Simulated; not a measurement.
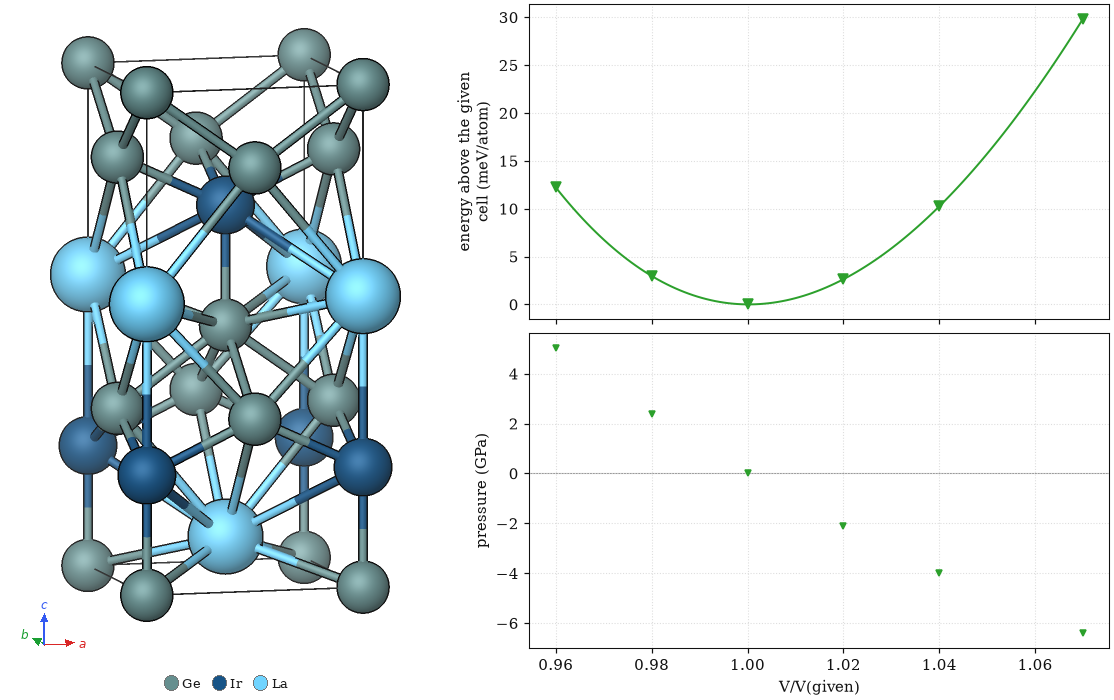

Calculation: plane-wave density functional theory, PAW datasets, Gaussian smearing 0.05 eV: equation of state, the given cell scaled in volume with shape and atoms relaxed at each volume; third-order Birch-Murnaghan fit. Level: r2SCAN, no spin polarisation.

| setting | value |
| --- | --- |
| PAW set | soft_2 |
| wave cutoff | 500 eV |
| k mesh | 10×10×10 |

Cell as given: a = 5.944 Å, b = 5.944 Å, c = 5.944 Å, α = 136.01°, β = 136.01°, γ = 63.97°; 5 atoms.

Caption: Energy above the given cell and pressure against V/V(given) for LaGe₃Ir, space group I4mm (No. 107). The conventional cell is drawn beside the plot.

V(given) is 19.99 Å³/atom.

A third-order Birch–Murnaghan fit gives V0 = 19.99 Å³/atom, B0 = 112 GPa and B′ = 4.7. The energy above the given cell is 12.22 meV/atom at V/V(given) 0.96 and 29.86 meV/atom at 1.07; the lowest computed point is at V/V(given) 1.00 (0.00 meV/atom), and no other minimum shows among the points. The pressure falls from 5.0 GPa at V/V(given) 0.96 to −6.4 GPa at 1.07, and changes sign near 1.00. The solid is metallic at every point.

Wall time of the runs with 5 atoms in the input, where recorded: r2SCAN fixed-volume relaxation (5 runs), 70 s to 2 min each; r2SCAN single point, 2.1 min. They ran on 4 threads of Arm Neoverse V2. The times give a sense of scale, and aren't a controlled comparison. The hosts were shared, and the program was a development build.
